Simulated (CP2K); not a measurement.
# A series of single points on GaSb

System: GaSb (2 atoms in the cell).
Method: Kohn-Sham DFT of a periodic cell, LDA, GTH-PADE with UZH-TZVP basis, no spin polarisation (CP2K 2026.2).

The 6 runs differ only in the geometry, by an even scaling of the cell at fixed fractional positions. The structure derives from an entry of the Crystallography Open Database.

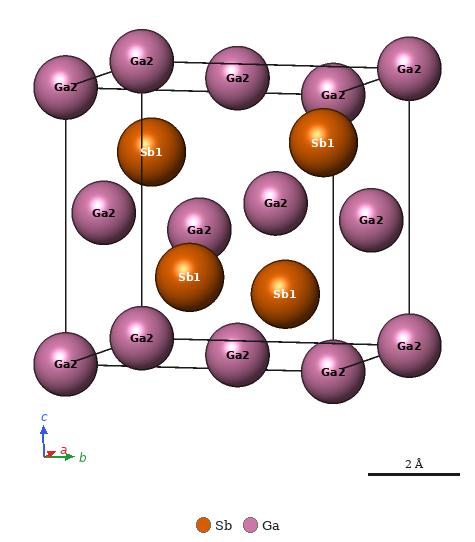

Figure 1. The structure of run 4 (spheres-only view of the cell 4 times as large as that of the calculation, set on its symmetry axes, seen at an oblique angle; atoms are numbered from 1 in the order of the input).

## Input of run 4
```
&GLOBAL
  PROJECT gasb_eos
  RUN_TYPE ENERGY_FORCE
  PRINT_LEVEL LOW
&END GLOBAL
&FORCE_EVAL
  METHOD QS
  STRESS_TENSOR ANALYTICAL
  &DFT
    BASIS_SET_FILE_NAME BASIS_MOLOPT_UZH
    POTENTIAL_FILE_NAME GTH_POTENTIALS
    WFN_RESTART_FILE_NAME previous-RESTART.kp
    &MGRID
      CUTOFF 450
      REL_CUTOFF 60
      NGRIDS 5
    &END MGRID
    &QS
      METHOD GPW
      EPS_DEFAULT 1.0E-9
    &END QS
    &KPOINTS
      SCHEME MONKHORST-PACK 8 8 8
      GAMMA_CENTERED T
      SYMMETRY T
      SYMMETRY_BACKEND SPGLIB
    &END KPOINTS
    &SCF
      SCF_GUESS RESTART
      EPS_SCF 1.0E-6
      MAX_SCF 100
      ADDED_MOS 10
      CHOLESKY OFF
      EPS_EIGVAL 1.0E-7
      &DIAGONALIZATION ON
        ALGORITHM STANDARD
      &END DIAGONALIZATION
      &MIXING ON
        METHOD BROYDEN_MIXING
        ALPHA 0.4
        BETA 1.5
        NBUFFER 8
      &END MIXING
      &SMEAR ON
        METHOD FERMI_DIRAC
        ELECTRONIC_TEMPERATURE [K] 1160.452
      &END SMEAR
    &END SCF
    &XC
      &XC_FUNCTIONAL
        &LDA_X
        &END LDA_X
        &LDA_C_PW
        &END LDA_C_PW
      &END XC_FUNCTIONAL
    &END XC
    &PRINT
      &KPOINTS ON
      &END KPOINTS
      &MULLIKEN ON
      &END MULLIKEN
      &MO ON
        ENERGIES T
        OCCUPATION_NUMBERS T
        &EACH
          QS_SCF 0
        &END EACH
        ADD_LAST NUMERIC
      &END MO
    &END PRINT
  &END DFT
  &SUBSYS
    &CELL
      A 4.3547296540 0.0000000000 0.0000000000
      B 2.1773648269 3.7713065070 0.0000000000
      C 2.1773648269 1.2571021689 3.5556218733
      PERIODIC XYZ
    &END CELL
    &COORD
      SCALED
      Sb  0.7500000000 0.7500000000 0.7500000000
      Ga  0.0000000000 0.0000000000 0.0000000000
    &END COORD
    &KIND Sb
      BASIS_SET TZVP-MOLOPT-PBE-GTH-q5
      POTENTIAL GTH-PADE-q5
    &END KIND
    &KIND Ga
      BASIS_SET TZVP-MOLOPT-PBE-GTH-q13
      POTENTIAL GTH-PADE-q13
    &END KIND
    &PRINT
      &ATOMIC_COORDINATES ON
      &END ATOMIC_COORDINATES
      &CELL ON
      &END CELL
      &SYMMETRY ON
      &END SYMMETRY
    &END PRINT
  &END SUBSYS
  &PRINT
    &FORCES ON
    &END FORCES
    &STRESS_TENSOR ON
    &END STRESS_TENSOR
  &END PRINT
&END FORCE_EVAL
```

Command:
```bash
OMP_NUM_THREADS=1 cp2k.psmp -i gasb_eos.inp -o gasb_eos.out
```

Lattice vectors (Å) and fractional positions of run 4:
```
   4.354730    0.000000    0.000000
   2.177365    3.771307    0.000000
   2.177365    1.257102    3.555622
Sb  0.750000  0.750000  0.750000
Ga  0.000000  0.000000  0.000000
```

Run 5 differs from it as follows:
```diff
-      A 4.3547296540 0.0000000000 0.0000000000
-      B 2.1773648269 3.7713065070 0.0000000000
-      C 2.1773648269 1.2571021689 3.5556218733
+      A 4.3830079116 0.0000000000 0.0000000000
+      B 2.1915039557 3.7957961964 0.0000000000
+      C 2.1915039557 1.2652653988 3.5787109740
```

## Results, with one run withheld

| run | volume per atom (Å³) | free energy per atom, from the lowest run given (meV) | pressure (GPa) | gap on the mesh (eV) |
| --- | --- | --- | --- | --- |
| 1 | 26.907 | 3.72 | 1.69 | 0.39 |
| 2 | 27.480 | 0.00 | 0.43 | 0.23 |
| 3 | 28.052 | 0.50 | −0.69 | 0.00 |
| 4 | 29.197 | 12.36 | −2.56 | 0.00 |
| 5 | 29.770 | ? | ? | ? |
| 6 | 30.342 | 36.16 | −4.04 | 0.00 |

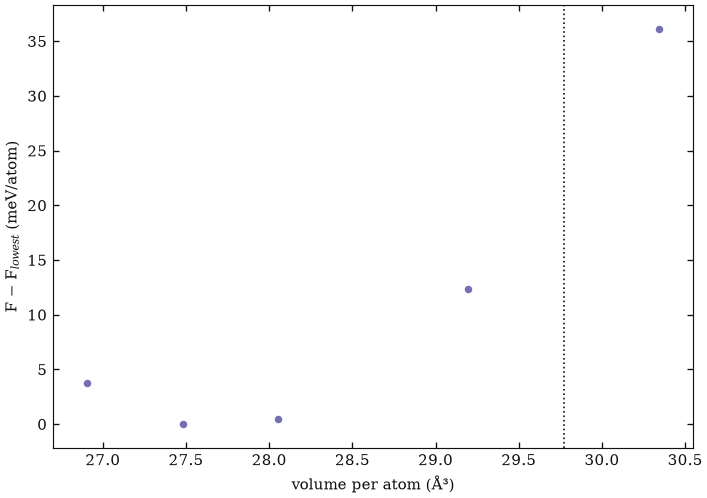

Figure 2. Free energy per atom of the runs given; the dotted line marks run 5.

What should run 5 give?

A cubic polynomial in V^(−2/3) (the Birch–Murnaghan form), fitted to the 5 runs given, misses them by under 0.01 meV per atom. With x = V^(−2/3) − 0.10755 Å⁻², it reads F = 2.2914 − 3011.4 x + 8.7698e+05 x² + 2.6304e+06 x³ (meV per atom). At run 5 it gives 22.95 meV per atom, and the run itself gives 22.94. The slope of the fit gives a pressure −dF/dV of −3.35 GPa there, and the run prints −3.35 GPa. The fit has its minimum at 27.691 Å³ per atom, where V d²F/dV² gives 54.7 GPa: the bulk modulus at this level, since symmetry fixes the shape and the positions. The gap on the mesh lies between 0.00 eV (run 3) and 0.39 eV (run 1); run 5 has 0.00 eV. These are gaps of this functional on this mesh, which can miss the band edges; they aren't the measured gap.

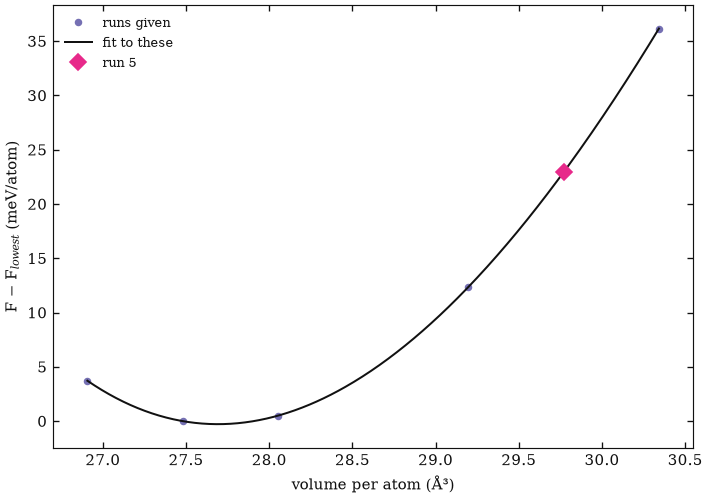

Figure 3. The fit and the withheld run.

## Some lines of the output (run 5)
```
[...]
 CELL| Volume [angstrom^3]:                                            59.539032
 CELL_REF| Volume [angstrom^3]:                                        59.539032
                        Smear method:                                FERMI_DIRAC
  Step     Update method      Time    Convergence         Total energy    Change
  Fermi energy:                                                 0.12102443023930
  Total energy:                                               -80.14584990918537
  Total energy (extrapolated to T->0):                        -80.14577645301343
 MO| E(Fermi):            0.121024 a.u.          3.293242 eV
```

Cost: 6 timed runs behind this (LDA single point; inputs of 2 atoms) needed 61 to 72 s of wall time each (median 65 s), on one thread of AMD EPYC 7571. The hosts were shared with other jobs.
